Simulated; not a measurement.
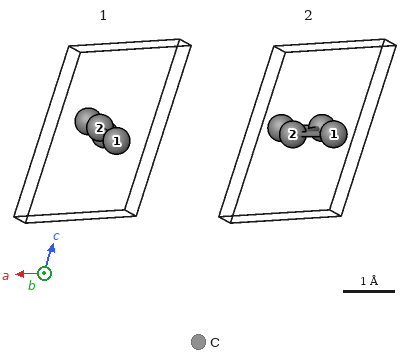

Two geometries of a crystal of C (set up in P-1), drawn at one scale. One is the start of a relaxation, the other its converged end. The picture is a ball-and-stick view of the cell of the calculation, reduced to other axes, seen from a free direction. Lengths and directions refer to the drawn axes.

Computed with DFT LDA, scalar-relativistic, plane waves, PAW. Set-up: plane-wave cutoff 420 eV; k-point mesh 12 × 12 × 12; occupations gaussian; smearing width 0.05 eV; no spin polarisation; atoms relaxed in a fixed cell; force threshold 0.01 eV/Å; at most 80 steps.

### Which of the two is the end point?

Structure 2 is the relaxed one. Case: all atoms moved at random, sigma 0.4 Å for each component, cell strained at random, sigma 0.01; relaxed back. The energy falls by 1830 meV per atom in 4 geometry steps. Largest force component: 11 eV/Å at the start, 0.00031 eV/Å at the end. The largest moves, 0.28 Å, are those of C1 and C2. C1 goes along [−3 −1 1]. The lattice vectors keep their values. Some distances before and after: C1–C2 1.927 → 1.413 Å, C1–C2 (another image) 1.181 → 1.412 Å, C1–C2 (another image) 1.353 → 1.423 Å. New near contacts form: C1–C2 (1.93 → 1.41 Å). Among the angles between lasting bonds that change: C2–C1–C2 152.2° → 120.4°. The space group, which depends on the tolerance, stays P-1 (No. 2).

Timing: the LDA relaxation behind this (2 atoms in its input) took 31 s (wall time) on 2 threads of Intel Xeon Platinum 8259CL (Skylake/Cascade Lake), with a peak memory of 0.49 GiB. Launch command: `dft run input.yaml --threads 2 --pin off --max-ram 5120MiB --backend cpu --events-out ev --progress --plain --runs-dir out`. The host was shared, so the time is rough. The program was a development build.
